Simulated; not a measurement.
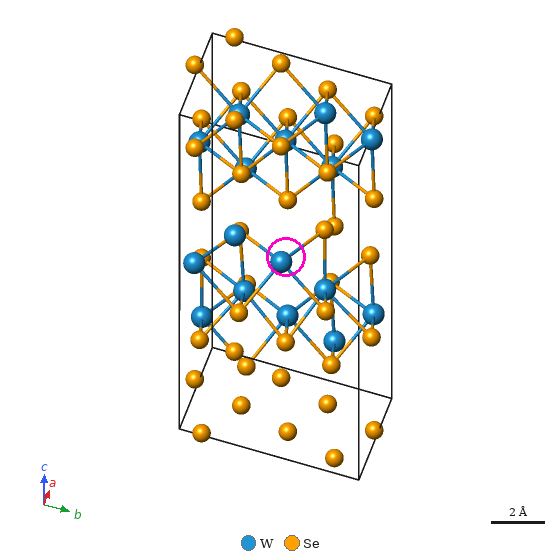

Crystal structure, ball-and-stick style, seen from a general direction. The edges of the supercell are marked. The host is WSe2, in a cell of 42 sites, and the cell carries a charge of +1. A ring marks the defect's site.

How does this supercell depart from the perfect host?

A selenium vacancy. Around the empty site lie three W at about 2.5 Å.

Results below were computed with an electronic-structure code, DFT PBE+D3(BJ), scalar-relativistic, plane waves, PAW; the settings were plane waves to 420 eV, a 2×2×2 k-point grid, Gaussian smearing of 0.01 eV, collinear spins.

Is a magnetic moment found?

Yes, a net moment of 0.2 μB per cell in this solution, though bands are partly filled on the k-mesh, so it needn't be a moment of the defect.

The atoms were relaxed in the host's cell with DFT PBE+D3(BJ), scalar-relativistic, plane waves, PAW.

The PBE+D3(BJ) relaxation behind this (41 atoms in its input) needed 1.8 min of wall time on 4 threads of Intel Xeon 6975P-C (Granite Rapids), with a peak memory of 5.7 GiB. The machine was shared, so the time is rough. The program was a development build.
